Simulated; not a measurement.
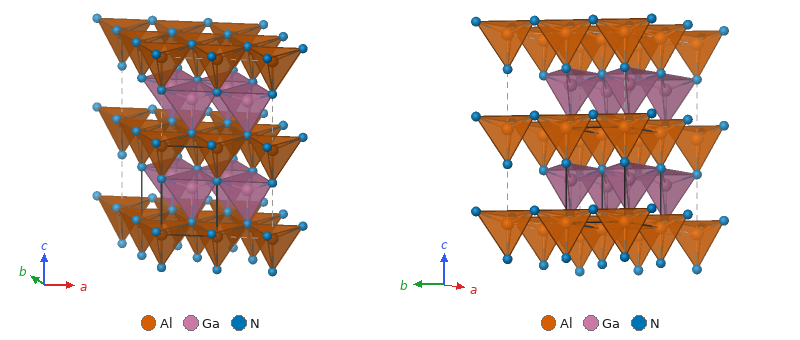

Polyhedra are drawn about Al and Ga (bonds: Al–N below 2.1 Å and Ga–N below 2.2 Å); other atoms are plain spheres. Two views of the same piece.

AlGaN2 (space group P3m1, No. 156): the geometry relaxed with DFT r2SCAN, scalar-relativistic, plane waves, PAW.

> What figure surrounds each Al or Ga atom, and what does it share with the other drawn polyhedra?

Al: AlN4 tetrahedron, sharing corners with twelve neighbours; Ga: GaN4 tetrahedron, sharing corners with twelve neighbours.

> How do these polyhedra hang together as a whole?

They form a three-dimensional framework of corner-sharing tetrahedra.

> How far apart are the centres of linked polyhedra?

Centre to centre across a shared corner: 3.12 to 3.14 Å.

The r2SCAN cell relaxation behind this (4 atoms in its input) needed 2.1 min of wall time on one thread of Intel Xeon Platinum 8488C (Sapphire Rapids), with a peak memory of 0.61 GiB. The host was shared, and the program was a development build.
